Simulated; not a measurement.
## What a change does: single-point calculation on Ti₆Ge₅

System: Ti₆Ge₅ (C2/m, 22 atoms in the cell).
Method of run A: DFT PBEsol, scalar-relativistic, plane waves, PAW, no spin polarisation.

The structure derives from a Materials Project entry. Text and figures count atoms from 1; the logs count them from 0 in places.

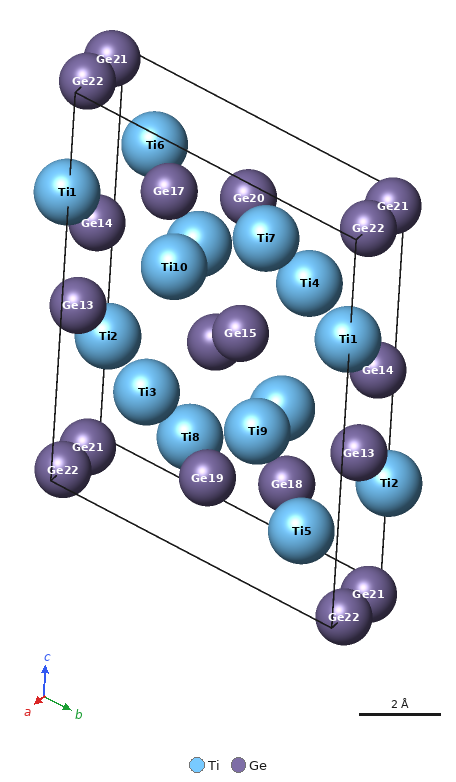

**Figure 1.** The structure as given in the input (spheres-only view of the reduced cell, seen slightly off an axis; atoms are numbered from 1 in the order of the input). An atom can appear more than once, as a periodic image.

## The input, run A
```yaml
crystal:
  lattice:
    - [9.323998528, -2.6098066027, 0.0]
    - [9.323998528, 2.6098066027, 0.0]
    - [-3.375576918, 0.0, 7.1810636933]
  atoms:
    - { symbol: Ti, position: [0.8579143, 0.8579143, 0.97072515] }
    - { symbol: Ti, position: [0.1420857, 0.1420857, 0.02927485] }
    - { symbol: Ti, position: [0.64156911, 0.64156911, 0.25379091] }
    - { symbol: Ti, position: [0.35843089, 0.35843089, 0.74620909] }
    - { symbol: Ti, position: [0.56277063, 0.56277063, 0.80470029] }
    - { symbol: Ti, position: [0.43722937, 0.43722937, 0.19529971] }
    - { symbol: Ti, position: [0.93719284, 0.93719284, 0.67905488] }
    - { symbol: Ti, position: [0.06280716, 0.06280716, 0.32094512] }
    - { symbol: Ti, position: [0.44160823, 0.94141584, 0.69162041] }
    - { symbol: Ti, position: [0.05858416, 0.55839177, 0.30837959] }
    - { symbol: Ti, position: [0.55839177, 0.05858416, 0.30837959] }
    - { symbol: Ti, position: [0.94141584, 0.44160823, 0.69162041] }
    - { symbol: Ge, position: [0.71089613, 0.71089613, 0.01003402] }
    - { symbol: Ge, position: [0.28910387, 0.28910387, 0.98996598] }
    - { symbol: Ge, position: [0.78904546, 0.78904546, 0.58799862] }
    - { symbol: Ge, position: [0.21095454, 0.21095454, 0.41200138] }
    - { symbol: Ge, position: [0.93211407, 0.93211407, 0.33447285] }
    - { symbol: Ge, position: [0.06788593, 0.06788593, 0.66552715] }
    - { symbol: Ge, position: [0.56806818, 0.56806818, 0.47050895] }
    - { symbol: Ge, position: [0.43193182, 0.43193182, 0.52949105] }
    - { symbol: Ge, position: [0.75030962, 0.24969038, 0.0] }
    - { symbol: Ge, position: [0.24969038, 0.75030962, 0.0] }
basis:
  ecutwfc: 420
kpoints:
  mp_grid: { grid: [8, 8, 6] }
hamiltonian:
  xc: pbesol
scf:
  occupations: { method: gaussian, width: 0.1 }
output:
  forces: true
  stress: true
  eigenvalues: true
  populations: true
```

Command:
```bash
dft run input.yaml --threads 4 --pin off --max-ram 10240MiB --backend cpu --events-out ev --progress --plain --runs-dir out
```

Hardware: 4 threads of Intel Xeon @ 2.50GHz (Skylake/Cascade Lake), 32 GiB of memory available, shared host.

## Output, shortened to warnings, some set-up lines, iterations and results (run A)
```
Basis set: ecut = 420 eV, 6845 PW (Γ), exchange–correlation on 144×144×108 points (8 copies of the dense FFT grid, shifted against one another)
Symmetry: 4 space group operations
k-points: 114 of 384
Initial density: superposition of atomic densities (neutral atoms: chi_scale 0, normalization atom), corrected by the library's trained network
[...]
SCF iter   1: F=—  HF=-72238.302140 eV  |F-HF|=—  |Δ(HF+E_count)|=         —  Δρ=7.38e-3  dr2=2.35e-1  ethr=1.77e-3  ⟨swp⟩=5.4  Hψ=74046  notcnv=0
SCF iter   2: F=—  HF=-72238.260816 eV  |F-HF|=—  |Δ(HF+E_count)|=   4.13e-2  Δρ=2.79e-3  dr2=4.26e-2  ethr=8.26e-5  ⟨swp⟩=2.0  Hψ=25092  notcnv=0  defer=2150
SCF iter   3: F=—  HF=-72238.256323 eV  |F-HF|=—  |Δ(HF+E_count)|=   4.49e-3  Δρ=8.62e-4  dr2=4.10e-3  ethr=1.50e-5  ⟨swp⟩=2.0  Hψ=20798  notcnv=0  defer=2150
SCF iter   4: F=—  HF=-72238.255955 eV  |F-HF|=—  |Δ(HF+E_count)|=   3.68e-4  Δρ=2.59e-4  dr2=2.96e-4  ethr=1.44e-6  ⟨swp⟩=2.0  Hψ=28149  notcnv=0  defer=2150
SCF iter   5: F=—  HF=-72238.255820 eV  |F-HF|=—  |Δ(HF+E_count)|=   1.35e-4  Δρ=1.17e-4  dr2=7.53e-5  ethr=1.04e-7  ⟨swp⟩=2.0  Hψ=28071  notcnv=0  defer=2150
SCF iter   6: F=—  HF=-72238.255907 eV  |F-HF|=—  |Δ(HF+E_count)|=   8.67e-5  Δρ=2.52e-5  dr2=3.94e-6  ethr=2.65e-8  ⟨swp⟩=2.0  Hψ=22925  notcnv=0  defer=2150
SCF iter   7: F=—  HF=-72238.255906 eV  |F-HF|=—  |Δ(HF+E_count)|=   7.18e-7  Δρ=5.44e-6  dr2=2.24e-7  ethr=1.39e-9  ⟨swp⟩=2.0  Hψ=22759  notcnv=0  defer=2150
SCF iter   8: F=-72238.255906 eV  HF=-72238.255906 eV  |F-HF|=1.41e-8  |Δ(HF+E_count)|=   3.10e-8  Δρ=1.63e-6  dr2=1.84e-8  ethr=3.52e-11  ⟨swp⟩=9.0  Hψ=74415  notcnv=0
SCF 1 converged in 8 iterations: F = -72238.255906 eV  dr2 = 1.84e-8
SCF converged after 8 iterations
Free energy (F): -72238.255906 eV
Harris-Foulkes:  -72238.255906 eV  (|F-HF|=1.41e-8)
Internal energy: -72238.152936 eV  (E = F + TS)
E sigma→0 (E₀):  -72238.204421 eV
Entropy (-TS):   -0.102970 eV (-4.680 meV/atom)
Fermi energy:    13.996438 eV
--- Per-component energies (eV) ---
  E_band       = -2485.954094
  E_kinetic    = 4408.057674
  E_local      = -29709.931314  (includes V_loc(G=0)·N_el)
  E_nonlocal   = 4318.269334
  E_hartree    = 12907.409844
  E_xc         = -1930.000171
  E_vxc        = -2131.857443  (∫ρ·V_xc dr)
  E_paw        = -32065.013763  (= ΣΔE_a)
  E_vpaw       = -5185.311500  (= ΣTr[D̂ρ^β])
  E_aug_tail   = 0.004374  (compensation charges beyond the density's cutoff)
  E_ewald      = -30177.800888
  E_core_change = 10.851974  (= ΣΔE_core)
  E_smearing   = -0.102970  (= −TS)
  E_closure    = -0.000000  (closes the sum)
  Σ components = -72238.255906   (vs F -72238.255906, Δ=0.00e0)
--- Forces (eV/Å), atoms counted from 1 ---
  atom   1  Ti     0.02176900    -0.00000000     0.03784738
  atom   2  Ti    -0.02176900     0.00000000    -0.03784738
  atom   3  Ti    -0.03223002    -0.00000000     0.03315430
  atom   4  Ti     0.03223002     0.00000000    -0.03315430
  atom   5  Ti     0.01198333    -0.00000000     0.02184779
  atom   6  Ti    -0.01198333     0.00000000    -0.02184779
  atom   7  Ti    -0.04879409    -0.00000000    -0.00034353
  atom   8  Ti     0.04879409     0.00000000     0.00034353
  atom   9  Ti     0.00039946     0.00933580    -0.00038380
  atom  10  Ti    -0.00039946     0.00933580     0.00038380
  atom  11  Ti    -0.00039946    -0.00933580     0.00038380
  atom  12  Ti     0.00039946    -0.00933580    -0.00038380
  atom  13  Ge     0.00676213    -0.00000000     0.00578811
  atom  14  Ge    -0.00676213     0.00000000    -0.00578811
  atom  15  Ge    -0.01427497     0.00000000     0.00231187
  atom  16  Ge     0.01427497    -0.00000000    -0.00231187
  atom  17  Ge    -0.05661813     0.00000000    -0.02403289
  atom  18  Ge     0.05661813    -0.00000000     0.02403289
  atom  19  Ge     0.02051329     0.00000000    -0.00068300
  atom  20  Ge    -0.02051329    -0.00000000     0.00068300
  atom  21  Ge     0.00000000     0.01399478    -0.00000000
  atom  22  Ge     0.00000000    -0.01399478     0.00000000
  max |Σ_I F_I| component: 6.94e-18 eV/Å
--- Stress (GPa, compression-positive) ---
       -3.032644       0.000000       0.095874
        0.000000      -3.445154       0.000000
        0.095874       0.000000      -3.204698
  P = ⅓ Tr σ = -3.2275 GPa (-32.275 kbar)
--- Löwdin populations: 22 sites ---
  site symbol       q [e]
     0     Ti     11.3999
     1     Ti     11.3999
     2     Ti     11.4008
     3     Ti     11.4008
[...]
```

Run B used a changed input.

## The two runs side by side

```csv
quantity,run A,run B
outcome,converged,converged
free energy per atom (eV),−3283.5571,−3283.5555
"energy per atom, smearing taken to zero (eV)",−3283.5547,−3283.5531
gap on the mesh (eV),0.00,0.00
pressure (GPa),−3.23,−3.20
largest force (eV/Å),0.062,0.082
SCF iterations,8,8
irreducible k-points,114,24
plane waves at Γ,6845,6845
wall time (shared host),2.7 min,21 s
```

Which change of the input explains these differences?

The change (lines with − go, lines with + come):
```diff
-  mp_grid: { grid: [8, 8, 6] }
+  mp_grid: { grid: [4, 4, 4] }
-  populations: true
```

The free energy of run B is 1.6 meV per atom higher, which measures how much it depends on this numerical setting. The largest force goes from 0.062 to 0.082 eV/Å. The number of SCF iterations is the same. The irreducible k-points go from 114 to 24. On the same kind of shared host run B took about 0.13 times as long.

## Output, shortened to warnings, some set-up lines, iterations and results (run B)
```
Basis set: ecut = 420 eV, 6845 PW (Γ), exchange–correlation on 144×144×108 points (8 copies of the dense FFT grid, shifted against one another)
Symmetry: 4 space group operations
k-points: 24 of 64
Initial density: superposition of atomic densities (neutral atoms: chi_scale 0, normalization atom), corrected by the library's trained network
[...]
SCF iter   1: F=—  HF=-72238.267987 eV  |F-HF|=—  |Δ(HF+E_count)|=         —  Δρ=7.66e-3  dr2=2.64e-1  ethr=1.77e-3  ⟨swp⟩=5.5  Hψ=15692  notcnv=0
SCF iter   2: F=—  HF=-72238.225897 eV  |F-HF|=—  |Δ(HF+E_count)|=   4.21e-2  Δρ=3.06e-3  dr2=5.32e-2  ethr=9.29e-5  ⟨swp⟩=2.0  Hψ=5261  notcnv=0  defer=449
SCF iter   3: F=—  HF=-72238.220464 eV  |F-HF|=—  |Δ(HF+E_count)|=   5.43e-3  Δρ=8.88e-4  dr2=4.25e-3  ethr=1.87e-5  ⟨swp⟩=2.0  Hψ=4339  notcnv=0  defer=449
SCF iter   4: F=—  HF=-72238.220044 eV  |F-HF|=—  |Δ(HF+E_count)|=   4.20e-4  Δρ=2.70e-4  dr2=2.91e-4  ethr=1.50e-6  ⟨swp⟩=2.0  Hψ=5925  notcnv=0  defer=449
SCF iter   5: F=—  HF=-72238.219922 eV  |F-HF|=—  |Δ(HF+E_count)|=   1.21e-4  Δρ=1.24e-4  dr2=7.59e-5  ethr=1.03e-7  ⟨swp⟩=2.0  Hψ=5904  notcnv=0  defer=449
SCF iter   6: F=—  HF=-72238.220006 eV  |F-HF|=—  |Δ(HF+E_count)|=   8.34e-5  Δρ=2.69e-5  dr2=4.53e-6  ethr=2.67e-8  ⟨swp⟩=2.0  Hψ=4976  notcnv=0  defer=449
SCF iter   7: F=—  HF=-72238.220005 eV  |F-HF|=—  |Δ(HF+E_count)|=   8.77e-7  Δρ=6.00e-6  dr2=3.16e-7  ethr=1.59e-9  ⟨swp⟩=2.0  Hψ=4730  notcnv=0  defer=449
SCF iter   8: F=-72238.220005 eV  HF=-72238.220005 eV  |F-HF|=1.81e-8  |Δ(HF+E_count)|=   4.59e-8  Δρ=1.77e-6  dr2=2.29e-8  ethr=3.52e-11  ⟨swp⟩=9.0  Hψ=15492  notcnv=0
SCF 1 converged in 8 iterations: F = -72238.220005 eV  dr2 = 2.29e-8
SCF converged after 8 iterations
Free energy (F): -72238.220005 eV
Harris-Foulkes:  -72238.220005 eV  (|F-HF|=1.81e-8)
Internal energy: -72238.115539 eV  (E = F + TS)
E sigma→0 (E₀):  -72238.167772 eV
Entropy (-TS):   -0.104466 eV (-4.748 meV/atom)
Fermi energy:    13.988907 eV
--- Per-component energies (eV) ---
  E_band       = -2485.306098
  E_kinetic    = 4408.291517
  E_local      = -29710.768618  (includes V_loc(G=0)·N_el)
  E_nonlocal   = 4318.345252
  E_hartree    = 12908.041495
  E_xc         = -1930.039525
  E_vxc        = -2131.906485  (∫ρ·V_xc dr)
  E_paw        = -32065.041121  (= ΣΔE_a)
  E_vpaw       = -5185.349864  (= ΣTr[D̂ρ^β])
  E_aug_tail   = 0.004374  (compensation charges beyond the density's cutoff)
  E_ewald      = -30177.800888
  E_core_change = 10.851974  (= ΣΔE_core)
  E_smearing   = -0.104466  (= −TS)
  E_closure    = 0.000000  (closes the sum)
  Σ components = -72238.220005   (vs F -72238.220005, Δ=0.00e0)
--- Forces (eV/Å), atoms counted from 1 ---
  atom   1  Ti     0.06532806    -0.00000000     0.04903985
  atom   2  Ti    -0.06532806     0.00000000    -0.04903985
  atom   3  Ti    -0.06739971    -0.00000000     0.00797790
  atom   4  Ti     0.06739971     0.00000000    -0.00797790
  atom   5  Ti     0.00503827    -0.00000000     0.03180929
  atom   6  Ti    -0.00503827     0.00000000    -0.03180929
  atom   7  Ti    -0.05210119    -0.00000000     0.01188711
  atom   8  Ti     0.05210119     0.00000000    -0.01188711
  atom   9  Ti    -0.02383873     0.00951920    -0.01185255
  atom  10  Ti     0.02383873     0.00951920     0.01185255
  atom  11  Ti     0.02383873    -0.00951920     0.01185255
  atom  12  Ti    -0.02383873    -0.00951920    -0.01185255
  atom  13  Ge    -0.02446908    -0.00000000     0.01791683
  atom  14  Ge     0.02446908     0.00000000    -0.01791683
  atom  15  Ge    -0.00390474    -0.00000000     0.03431579
  atom  16  Ge     0.00390474     0.00000000    -0.03431579
  atom  17  Ge    -0.06372589     0.00000000    -0.03431727
  atom  18  Ge     0.06372589    -0.00000000     0.03431727
  atom  19  Ge     0.03237118     0.00000000    -0.00178826
  atom  20  Ge    -0.03237118    -0.00000000     0.00178826
  atom  21  Ge     0.00000000     0.01283309    -0.00000000
  atom  22  Ge     0.00000000    -0.01283309     0.00000000
  max |Σ_I F_I| component: 1.39e-17 eV/Å
--- Stress (GPa, compression-positive) ---
       -3.031278       0.000000       0.093626
        0.000000      -3.362829       0.000000
        0.093626       0.000000      -3.198402
  P = ⅓ Tr σ = -3.1975 GPa (-31.975 kbar)
```
